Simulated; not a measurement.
## Single-point calculation of B₆N₆Cl (part 2 of 3)

B₆N₆Cl (slab, 13 atoms in the cell); DFT PBEsol, scalar-relativistic, plane waves, PAW, PAW set soft_1, spin-polarised; cutoff 420 eV, 6×7×1 k-mesh, Gaussian smearing of 0.05 eV, collinear spins. The structure derives from a Materials Project entry.

Geometry of the input (Å; fractional positions):
```
5.0086  0.0000  0.0000
0.0000  4.1595  0.0000
0.0000  0.0000  21.1332
B  0.2500  0.7285  0.1893
B  0.7500  0.7285  0.1893
N  0.0000  0.6381  0.2184
N  0.5000  0.6381  0.2184
B  0.0000  0.4570  0.2768
B  0.5000  0.4570  0.2768
N  0.2500  0.3638  0.3028
N  0.7500  0.3638  0.3028
B  0.2500  0.1532  0.3629
B  0.7500  0.1532  0.3629
N  0.0000  0.0646  0.3849
N  0.5000  0.0646  0.3849
Cl 0.0000  0.0646  0.4743
```

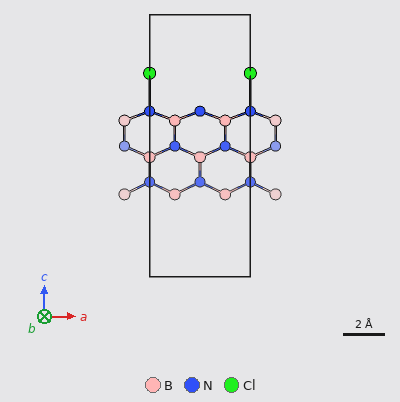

Figure 1. The input geometry (ball-and-stick view of the cell of the calculation, with the vacuum cut short, along the b axis; neighbours outside the cell are drawn fainter). An atom can appear more than once, as a periodic image.

**Output, continued**
```
SCF iter   1: F=—  HF=-4264.872254 eV  |F-HF|=—  |Δ(HF+E_count)|=         —  Δρ=4.50e-2 (↑4.50e-2 ↓4.42e-2)  dr2=4.79e1  dr2_m=2.33e-1  M=0.004 μB ∫|m|=0.142 μB  β_m=0.30  ethr=3.10e-3  p=0.000 e·Å  D=3.70e-7 V/Å  ΔV_dip=-0.00 eV  dr2_dipole=2.11e0  V_vac-E_F(+/−)=6.62/6.62 eV  ⟨swp⟩=7.9  Hψ=7114  notcnv=0  defer=38
efield: sawtooth ramp at fractional position 0.8118 (placed from the atoms, in the widest stretch of the axis that holds none; the zero of the levels goes with the place), width 0.0400; the density the first Hamiltonian is built on has a dipole p = 0.000 e·Å; the dipole correction subtracts the counter field D = 3.70e-7 V/Å, which shifts the + side's vacuum level by -0.00 eV against the − side's; the planar-averaged density in the ramp window peaks in size at 2.0e-6 e/Å³
preconditioner: auto → LDOS  [metal: Δε(μ)=0.038 eV  Ē_g=12.248 eV  σ=0.050 eV  W_gap=0.38  n_scr=48 (ndim 8)  ℏωp=11.6 eV  f_vac=0.593  D(μ)=3.46/eV (n_scr^D=8)]
spin=Collinear: LDOS preconditioning applied to the charge; magnetization (m = ρ↑ − ρ↓) channel mixes plain (no charge-response kernel on spin).
SCF iter   2: F=—  HF=-4255.292409 eV  |F-HF|=—  |Δ(HF+E_count)|=    9.58e0  Δρ=2.85e-2 (↑2.65e-2 ↓2.85e-2)  dr2=1.84e1  dr2_m=1.24e-1  M=0.274 μB ∫|m|=0.332 μB  β_m=0.30  ethr=3.10e-3  p=-0.066 e·Å  D=-2.69e-2 V/Å  ΔV_dip=0.57 eV  dr2_dipole=1.42e0  V_vac-E_F(+/−)=6.67/6.10 eV  ⟨swp⟩=3.9  Hψ=3093  notcnv=0  defer=256  κ⁻¹=1.0e0(r=1)
SCF iter   3: F=—  HF=-4254.779172 eV  |F-HF|=—  |Δ(HF+E_count)|=   5.13e-1  Δρ=2.20e-2 (↑2.16e-2 ↓2.20e-2)  dr2=1.53e1  dr2_m=6.74e-2  M=0.020 μB ∫|m|=0.114 μB  β_m=0.30  ethr=3.10e-3  p=-0.034 e·Å  D=-1.42e-2 V/Å  ΔV_dip=0.30 eV  dr2_dipole=1.85e0  V_vac-E_F(+/−)=6.73/6.43 eV  ⟨swp⟩=3.2  Hψ=2291  notcnv=0  defer=234  κ⁻¹=4.3e-2(r=2)
SCF iter   4: F=—  HF=-4253.088010 eV  |F-HF|=—  |Δ(HF+E_count)|=    1.69e0  Δρ=2.23e-2 (↑2.21e-2 ↓2.23e-2)  dr2=2.66e1  dr2_m=3.05e-2  M=0.109 μB ∫|m|=0.162 μB  β_m=0.30  ethr=3.10e-3  p=-0.107 e·Å  D=-4.42e-2 V/Å  ΔV_dip=0.93 eV  dr2_dipole=5.76e0  V_vac-E_F(+/−)=6.60/5.66 eV  ⟨swp⟩=3.0  Hψ=2468  notcnv=0  defer=249  κ⁻¹=8.3e-3(r=3)
SCF iter   5: F=—  HF=-4252.128778 eV  |F-HF|=—  |Δ(HF+E_count)|=   9.59e-1  Δρ=1.08e-2 (↑1.06e-2 ↓1.08e-2)  dr2=6.06e0  dr2_m=1.94e-2  M=0.075 μB ∫|m|=0.128 μB  β_m=0.30  ethr=3.10e-3  p=-0.079 e·Å  D=-3.26e-2 V/Å  ΔV_dip=0.69 eV  dr2_dipole=1.35e0  V_vac-E_F(+/−)=6.51/5.82 eV  ⟨swp⟩=2.6  Hψ=2312  notcnv=0  defer=252  κ⁻¹=3.0e-4(r=4)
SCF iter   6: F=—  HF=-4251.812198 eV  |F-HF|=—  |Δ(HF+E_count)|=   3.17e-1  Δρ=5.51e-3 (↑5.51e-3 ↓5.22e-3)  dr2=1.33e0  dr2_m=9.67e-3  M=0.165 μB ∫|m|=0.189 μB  β_m=0.30  ethr=3.10e-3  p=-0.124 e·Å  D=-5.09e-2 V/Å  ΔV_dip=1.08 eV  dr2_dipole=3.15e-1  V_vac-E_F(+/−)=6.37/5.30 eV  ⟨swp⟩=3.0  Hψ=1787  notcnv=0  defer=238  κ⁻¹=8.3e-5(r=5)
SCF iter   7: F=—  HF=-4251.787629 eV  |F-HF|=—  |Δ(HF+E_count)|=   2.46e-2  Δρ=2.83e-3 (↑2.83e-3 ↓2.68e-3)  dr2=1.07e-1  dr2_m=7.65e-3  M=0.251 μB ∫|m|=0.267 μB  β_m=0.30  ethr=2.42e-3  p=-0.144 e·Å  D=-5.93e-2 V/Å  ΔV_dip=1.25 eV  dr2_dipole=1.99e-4  V_vac-E_F(+/−)=6.40/5.14 eV  ⟨swp⟩=1.4  Hψ=1209  notcnv=0  defer=235  κ⁻¹=2.9e-5(r=6)
SCF iter   8: F=—  HF=-4251.783832 eV  |F-HF|=—  |Δ(HF+E_count)|=   3.80e-3  Δρ=3.37e-3 (↑2.03e-3 ↓3.37e-3)  dr2=2.80e-1  dr2_m=1.47e-2  M=0.397 μB ∫|m|=0.408 μB  β_m=0.30  ethr=1.94e-4  p=-0.156 e·Å  D=-6.40e-2 V/Å  ΔV_dip=1.35 eV  dr2_dipole=8.04e-2  V_vac-E_F(+/−)=6.38/5.03 eV  ⟨swp⟩=3.6  Hψ=1963  notcnv=0  defer=235  κ⁻¹=1.3e-5(r=7)
SCF iter   9: F=—  HF=-4251.788034 eV  |F-HF|=—  |Δ(HF+E_count)|=   4.20e-3  Δρ=3.17e-3 (↑2.16e-3 ↓3.17e-3)  dr2=4.36e-2  dr2_m=2.46e-2  M=0.578 μB ∫|m|=0.587 μB  β_m=0.30  ethr=1.94e-4  p=-0.152 e·Å  D=-6.26e-2 V/Å  ΔV_dip=1.32 eV  dr2_dipole=8.66e-3  V_vac-E_F(+/−)=6.36/5.04 eV  ⟨swp⟩=2.8  Hψ=1414  notcnv=0  defer=220  κ⁻¹=4.1e-6(r=8)
SCF iter  10: F=—  HF=-4251.806208 eV  |F-HF|=—  |Δ(HF+E_count)|=   1.82e-2  Δρ=3.01e-3 (↑3.01e-3 ↓2.31e-3)  dr2=2.22e-1  dr2_m=1.73e-2  M=0.697 μB ∫|m|=0.708 μB  β_m=0.30  ethr=7.92e-5  p=-0.150 e·Å  D=-6.16e-2 V/Å  ΔV_dip=1.30 eV  dr2_dipole=6.20e-2  V_vac-E_F(+/−)=6.36/5.06 eV  ⟨swp⟩=2.4  Hψ=1518  notcnv=0  defer=216  κ⁻¹=1.5e-6(r=8)
SCF iter  11: F=—  HF=-4251.823451 eV  |F-HF|=—  |Δ(HF+E_count)|=   1.72e-2  Δρ=4.84e-3 (↑3.67e-3 ↓4.84e-3)  dr2=7.52e-2  dr2_m=6.90e-2  M=1.100 μB ∫|m|=1.108 μB  β_m=0.30  ethr=7.92e-5  p=-0.153 e·Å  D=-6.28e-2 V/Å  ΔV_dip=1.33 eV  dr2_dipole=1.72e-2  V_vac-E_F(+/−)=6.38/5.05 eV  ⟨swp⟩=1.7  Hψ=1303  notcnv=0  defer=216  κ⁻¹=5.8e-6(r=8)
SCF iter  12: F=—  HF=-4251.868451 eV  |F-HF|=—  |Δ(HF+E_count)|=   4.50e-2  Δρ=5.08e-3 (↑4.26e-3 ↓5.08e-3)  dr2=4.99e-2  dr2_m=8.43e-2  M=1.393 μB ∫|m|=1.406 μB  β_m=0.30  ethr=7.92e-5  p=-0.152 e·Å  D=-6.26e-2 V/Å  ΔV_dip=1.32 eV  dr2_dipole=9.82e-3  V_vac-E_F(+/−)=6.40/5.07 eV  ⟨swp⟩=2.1  Hψ=1273  notcnv=0  defer=215  κ⁻¹=2.9e-6(r=8)
SCF iter  13: F=—  HF=-4251.929551 eV  |F-HF|=—  |Δ(HF+E_count)|=   6.11e-2  Δρ=5.83e-3 (↑4.58e-3 ↓5.83e-3)  dr2=1.38e-1  dr2_m=9.98e-2  M=1.669 μB ∫|m|=1.686 μB  β_m=1.00  ethr=7.92e-5  p=-0.152 e·Å  D=-6.26e-2 V/Å  ΔV_dip=1.32 eV  dr2_dipole=2.90e-2  V_vac-E_F(+/−)=6.42/5.10 eV  ⟨swp⟩=2.0  Hψ=1317  notcnv=0  defer=216  κ⁻¹=8.0e-6(r=8)
SCF iter  14: F=—  HF=-4252.234206 eV  |F-HF|=—  |Δ(HF+E_count)|=   3.05e-1  Δρ=9.89e-3 (↑9.79e-3 ↓9.89e-3)  dr2=2.26e0  dr2_m=2.47e-1  M=2.896 μB ∫|m|=2.926 μB  β_m=1.00  ethr=7.92e-5  p=-0.152 e·Å  D=-6.26e-2 V/Å  ΔV_dip=1.32 eV  dr2_dipole=5.32e-1  V_vac-E_F(+/−)=6.49/5.17 eV  ⟨swp⟩=3.0  Hψ=2358  notcnv=0  defer=223  κ⁻¹=1.2e-5(r=8)
SCF iter  15: F=—  HF=-4252.622721 eV  |F-HF|=—  |Δ(HF+E_count)|=   3.89e-1  Δρ=8.33e-3 (↑8.33e-3 ↓7.34e-3)  dr2=2.59e0  dr2_m=5.69e-2  M=3.000 μB ∫|m|=3.086 μB  β_m=0.30  ethr=7.92e-5  p=-0.152 e·Å  D=-6.25e-2 V/Å  ΔV_dip=1.32 eV  dr2_dipole=5.26e-1  V_vac-E_F(+/−)=6.28/4.95 eV  ⟨swp⟩=3.6  Hψ=2502  notcnv=0  defer=246  κ⁻¹=1.9e-5(r=8)
SCF iter  16: F=—  HF=-4252.637019 eV  |F-HF|=—  |Δ(HF+E_count)|=   1.43e-2  Δρ=8.27e-3 (↑8.27e-3 ↓7.00e-3)  dr2=2.56e0  dr2_m=4.76e-2  M=3.000 μB ∫|m|=3.094 μB  β_m=0.30  ethr=7.92e-5  p=-0.149 e·Å  D=-6.13e-2 V/Å  ΔV_dip=1.30 eV  dr2_dipole=5.17e-1  V_vac-E_F(+/−)=6.26/4.97 eV  ⟨swp⟩=1.7  Hψ=1262  notcnv=0  defer=246  κ⁻¹=2.5e-5(r=8)
SCF iter  17: F=—  HF=-4252.622305 eV  |F-HF|=—  |Δ(HF+E_count)|=   1.47e-2  Δρ=8.19e-3 (↑8.19e-3 ↓6.47e-3)  dr2=2.46e0  dr2_m=4.13e-2  M=3.000 μB ∫|m|=3.100 μB  β_m=1.20  ethr=7.92e-5  p=-0.144 e·Å  D=-5.94e-2 V/Å  ΔV_dip=1.25 eV  dr2_dipole=5.02e-1  V_vac-E_F(+/−)=6.26/5.01 eV  ⟨swp⟩=1.8  Hψ=1154  notcnv=0  defer=246
Mixer restart at iter 17: flushing history
spin-set hold released at iteration 17 (site moments' squared step at or under half its running peak, from the soft ceiling on): the magnetisation degrees of freedom join the quasi-Newton model from the next iteration; the mixer history was flushed
SCF iter  18: F=—  HF=-4252.190141 eV  |F-HF|=—  |Δ(HF+E_count)|=   4.32e-1  Δρ=5.23e-3 (↑5.23e-3 ↓5.22e-3)  dr2=1.39e0  dr2_m=1.72e-3  M=3.000 μB ∫|m|=3.133 μB  β_m=0.53  ethr=7.92e-5  p=-0.084 e·Å  D=-3.45e-2 V/Å  ΔV_dip=0.73 eV  dr2_dipole=2.69e-1  V_vac-E_F(+/−)=6.16/5.43 eV  ⟨swp⟩=4.8  Hψ=2845  notcnv=0  defer=244
density mixer auto → msr1: a metal under ldos (density of states about μ 0.46 of a free-electron gas's, 48 screened modes)
SCF iter  19: F=—  HF=-4252.090777 eV  |F-HF|=—  |Δ(HF+E_count)|=   9.94e-2  Δρ=2.29e-2 (↑1.63e-2 ↓2.29e-2)  dr2=1.08e1  dr2_m=1.05e0  M=1.000 μB ∫|m|=1.465 μB  β_m=0.76  ethr=7.92e-5  p=0.019 e·Å  D=7.81e-3 V/Å  ΔV_dip=-0.17 eV  dr2_dipole=3.05e0  V_vac-E_F(+/−)=5.48/5.64 eV  ⟨swp⟩=4.7  Hψ=3298  notcnv=0  defer=260  recentre
SCF iter  20: F=—  HF=-4252.364793 eV  |F-HF|=—  |Δ(HF+E_count)|=   2.74e-1  Δρ=5.13e-3 (↑5.13e-3 ↓5.06e-3)  dr2=1.40e0  dr2_m=3.81e-2  M=2.999 μB ∫|m|=3.081 μB  β_m=0.69  ethr=7.92e-5  p=-0.136 e·Å  D=-5.60e-2 V/Å  ΔV_dip=1.18 eV  dr2_dipole=4.21e-1  V_vac-E_F(+/−)=6.46/5.27 eV  ⟨swp⟩=4.6  Hψ=3582  notcnv=0  defer=239
SCF iter  21: F=—  HF=-4252.324998 eV  |F-HF|=—  |Δ(HF+E_count)|=   3.98e-2  Δρ=5.09e-3 (↑4.23e-3 ↓5.09e-3)  dr2=1.11e0  dr2_m=3.68e-2  M=2.954 μB ∫|m|=3.037 μB  β_m=0.61  ethr=7.92e-5  p=-0.132 e·Å  D=-5.43e-2 V/Å  ΔV_dip=1.15 eV  dr2_dipole=3.31e-1  V_vac-E_F(+/−)=6.35/5.20 eV  ⟨swp⟩=2.2  Hψ=2126  notcnv=0  defer=247
SCF iter  22: F=—  HF=-4252.295286 eV  |F-HF|=—  |Δ(HF+E_count)|=   2.97e-2  Δρ=2.07e-3 (↑1.84e-3 ↓2.07e-3)  dr2=1.17e-1  dr2_m=8.46e-3  M=2.236 μB ∫|m|=2.346 μB  β_m=0.72  ethr=7.92e-5  p=-0.111 e·Å  D=-4.55e-2 V/Å  ΔV_dip=0.96 eV  dr2_dipole=3.44e-2  V_vac-E_F(+/−)=6.19/5.23 eV  ⟨swp⟩=3.2  Hψ=1716  notcnv=0  defer=246
SCF iter  23: F=—  HF=-4252.295223 eV  |F-HF|=—  |Δ(HF+E_count)|=   6.34e-5  Δρ=1.15e-3 (↑8.17e-4 ↓1.15e-3)  dr2=4.45e-2  dr2_m=1.98e-3  M=2.511 μB ∫|m|=2.601 μB  β_m=0.69  ethr=7.92e-5  p=-0.121 e·Å  D=-4.97e-2 V/Å  ΔV_dip=1.05 eV  dr2_dipole=1.35e-2  V_vac-E_F(+/−)=6.26/5.21 eV  ⟨swp⟩=1.7  Hψ=1429  notcnv=0  defer=246
SCF iter  24: F=—  HF=-4252.294869 eV  |F-HF|=—  |Δ(HF+E_count)|=   3.54e-4  Δρ=6.02e-4 (↑4.68e-4 ↓6.02e-4)  dr2=1.31e-2  dr2_m=5.63e-4  M=2.460 μB ∫|m|=2.550 μB  β_m=0.59  ethr=7.92e-5  p=-0.119 e·Å  D=-4.87e-2 V/Å  ΔV_dip=1.03 eV  dr2_dipole=3.85e-3  V_vac-E_F(+/−)=6.25/5.22 eV  ⟨swp⟩=1.2  Hψ=1172  notcnv=0  defer=245
SCF iter  25: F=—  HF=-4252.294733 eV  |F-HF|=—  |Δ(HF+E_count)|=   1.36e-4  Δρ=3.15e-4 (↑2.62e-4 ↓3.15e-4)  dr2=3.86e-3  dr2_m=1.62e-4  M=2.432 μB ∫|m|=2.522 μB  β_m=0.60  ethr=2.37e-5  p=-0.117 e·Å  D=-4.81e-2 V/Å  ΔV_dip=1.02 eV  dr2_dipole=1.11e-3  V_vac-E_F(+/−)=6.25/5.23 eV  ⟨swp⟩=1.2  Hψ=1074  notcnv=0  defer=245
SCF iter  26: F=—  HF=-4252.294663 eV  |F-HF|=—  |Δ(HF+E_count)|=   6.98e-5  Δρ=6.39e-5 (↑4.64e-5 ↓6.39e-5)  dr2=1.01e-4  dr2_m=6.64e-6  M=2.395 μB ∫|m|=2.487 μB  β_m=0.62  ethr=7.02e-6  p=-0.116 e·Å  D=-4.76e-2 V/Å  ΔV_dip=1.01 eV  dr2_dipole=3.07e-5  V_vac-E_F(+/−)=6.24/5.24 eV  ⟨swp⟩=1.0  Hψ=1085  notcnv=0  defer=245
SCF iter  27: F=—  HF=-4252.294665 eV  |F-HF|=—  |Δ(HF+E_count)|=   1.73e-6  Δρ=6.17e-5 (↑4.21e-5 ↓6.17e-5)  dr2=1.14e-4  dr2_m=5.74e-6  M=2.394 μB ∫|m|=2.485 μB  β_m=0.62  ethr=1.84e-7  p=-0.116 e·Å  D=-4.77e-2 V/Å  ΔV_dip=1.01 eV  dr2_dipole=3.59e-5  V_vac-E_F(+/−)=6.25/5.24 eV  ⟨swp⟩=1.5  Hψ=1195  notcnv=0  defer=243
SCF iter  28: F=—  HF=-4252.294663 eV  |F-HF|=—  |Δ(HF+E_count)|=   1.74e-6  Δρ=1.19e-5 (↑7.07e-6 ↓1.19e-5)  dr2=3.91e-6  dr2_m=1.42e-7  M=2.399 μB ∫|m|=2.490 μB  β_m=0.76  ethr=1.84e-7  p=-0.116 e·Å  D=-4.77e-2 V/Å  ΔV_dip=1.01 eV  dr2_dipole=1.21e-6  V_vac-E_F(+/−)=6.25/5.24 eV  ⟨swp⟩=1.0  Hψ=1069  notcnv=0  defer=243
SCF iter  29: F=—  HF=-4252.294855 eV  |F-HF|=—  |Δ(HF+E_count)|=   1.91e-4  Δρ=3.34e-6 (↑2.76e-6 ↓3.34e-6)  dr2=2.35e-7  dr2_m=7.69e-9  M=2.400 μB ∫|m|=2.490 μB  β_m=0.72  ethr=7.11e-9  p=-0.116 e·Å  D=-4.77e-2 V/Å  ΔV_dip=1.01 eV  dr2_dipole=5.23e-8  V_vac-E_F(+/−)=6.25/5.24 eV  ⟨swp⟩=1.6  Hψ=1313  notcnv=0  defer=243
SCF iter  30: F=—  HF=-4252.294855 eV  |F-HF|=—  |Δ(HF+E_count)|=   1.75e-7  Δρ=2.76e-6 (↑2.11e-6 ↓2.76e-6)  dr2=1.74e-7  dr2_m=1.29e-8  M=2.400 μB ∫|m|=2.490 μB  β_m=0.80  ethr=4.27e-10  p=-0.116 e·Å  D=-4.77e-2 V/Å  ΔV_dip=1.01 eV  dr2_dipole=5.90e-8  V_vac-E_F(+/−)=6.25/5.24 eV  ⟨swp⟩=2.2  Hψ=1658  notcnv=0  defer=243
SCF iter  31: F=—  HF=-4252.294855 eV  |F-HF|=—  |Δ(HF+E_count)|=   6.53e-8  Δρ=2.03e-6 (↑1.50e-6 ↓2.03e-6)  dr2=1.12e-7  dr2_m=7.03e-9  M=2.400 μB ∫|m|=2.490 μB  β_m=0.90  ethr=3.16e-10  p=-0.116 e·Å  D=-4.77e-2 V/Å  ΔV_dip=1.01 eV  dr2_dipole=3.53e-8  V_vac-E_F(+/−)=6.25/5.24 eV  ⟨swp⟩=1.0  Hψ=1069  notcnv=0  defer=243
SCF iter  32: F=-4252.294855 eV  HF=-4252.294855 eV  |F-HF|=7.83e-9  |Δ(HF+E_count)|=   3.47e-8  Δρ=2.28e-7 (↑2.10e-7 ↓2.28e-7)  dr2=7.34e-10  dr2_m=1.64e-11  M=2.400 μB ∫|m|=2.490 μB  ethr=1.82e-10  p=-0.116 e·Å  D=-4.78e-2 V/Å  ΔV_dip=1.01 eV  dr2_dipole=6.51e-13  V_vac-E_F(+/−)=6.25/5.24 eV  ⟨swp⟩=19.2  Hψ=8683  notcnv=0
SCF 1 converged in 32 iterations: F = -4252.294855 eV  dr2 = 7.34e-10
  greatest PAW one-centre occupation: 0.909 electrons in one spin orbital (limit 2), on the Cl atom at site 12 (counted from 0), in its partial waves of l = 0
SCF converged after 32 iterations
Magnetization: 2.3997 μB (28.6999 up, 26.3001 down)
Absolute magnetization: 2.4920 μB (∫|ρ↑−ρ↓|, with the PAW one-centre terms)
Spin contamination: 0.0095 ħ² per cell (⟨S²⟩ above its minimum at these occupations)
```

Cost: a run of the PBEsol single point behind this (13 atoms in its input) took 3.9 min of wall time on one thread of Arm Neoverse N1, with a peak memory of 0.78 GiB. The command was `dft run input.yaml --threads 1 --pin off --max-ram 3072MiB --backend cpu --events-out ev --progress --plain --runs-dir out`. The host was shared with other jobs. The program was a development build.
